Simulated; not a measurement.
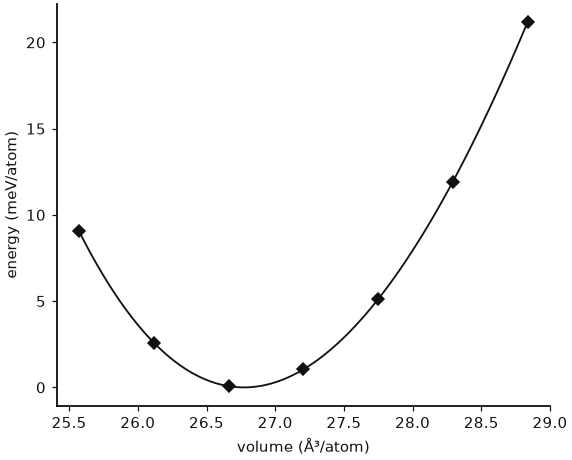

Plotted: energy against volume.

Computed with an electronic-structure code: plane-wave DFT, no spin polarisation; energies at scaled volumes of the given cell, shape and fractions fixed, counted from the fit's minimum, third-order Birch-Murnaghan fit. Level: r2SCAN.

> For which of these solids was it computed?
A. Ta, Im-3m (No. 229)
B. Ti, P6/mmm (No. 191)
C. Sn, Im-3m (No. 229)

C, Sn: energy from 0.08 meV/atom to 21.18 meV/atom, V0 26.77 Å³/atom, B0 49.3 GPa. The others give: Ta, energy from 0.03 meV/atom to 45.07 meV/atom, V0 18.02 Å³/atom, B0 200 GPa; Ti, energy from 0.00 meV/atom to 24.23 meV/atom, V0 17.01 Å³/atom, B0 118 GPa.

For Ti, limits of the calculation: the atomic fractions, and in a volume scan the shape, are frozen while scaling, which makes layered, chain and framework solids too stiff.

Time and hardware: 3 timed runs behind this (r2SCAN equation of state) took 13 to 61 s of wall time each, on 1 to 2 threads of various AMD EPYC and Intel Xeon processors. The hosts were shared, and the program was a development build.
